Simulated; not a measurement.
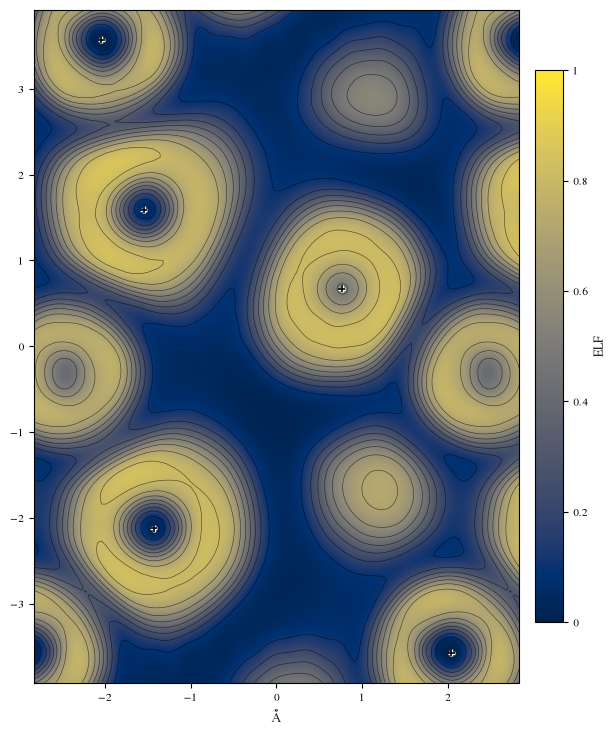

The ELF on a plane through atoms (crosses mark nuclei in the plane).

The calculation used DFT, PBE, plane-wave PAW, default files, scalar-relativistic, frozen cores.

Candidates:
A. Si$_{3}$N$_{4}$, a = 7.60 Å, b = 7.60 Å, c = 2.91 Å, α = 90.00°, β = 90.00°, γ = 120.00°. Space group P6₃/m; computed pressure about 6 GPa in this cell.
B. TaNO, a = 4.96 Å, b = 5.02 Å, c = 5.17 Å, α = 90.00°, β = 99.80°, γ = 90.00°. Space group P2₁/c; computed pressure about 9 GPa in this cell.
C. SiO$_{2}$, a = 4.98 Å, b = 4.98 Å, c = 6.95 Å, α = 90.00°, β = 90.00°, γ = 90.00°. Space group P4₁2₁2; not relaxed (largest force 0.4 eV/Å); computed pressure about 6 GPa in this cell.

Which candidate gave the map?

Answer. Candidate B: TaNO on the (011) plane of the conventional cell, which holds Ta, N and O. Ta–N (2.04 Å): the ELF peaks at about 0.85 in the valence shell of N, 0.6 Å from its nucleus, and is about 0.30 at the midpoint.

Time and hardware: 3 timed runs behind this (inputs of 12 to 14 atoms) needed 15 to 22 s of wall time each, on 1 to 4 threads of Intel Xeon 6975P-C (Granite Rapids) or Intel Xeon Platinum 8259CL (Skylake/Cascade Lake). The hosts were shared, so the times are rough. The program was a development build.
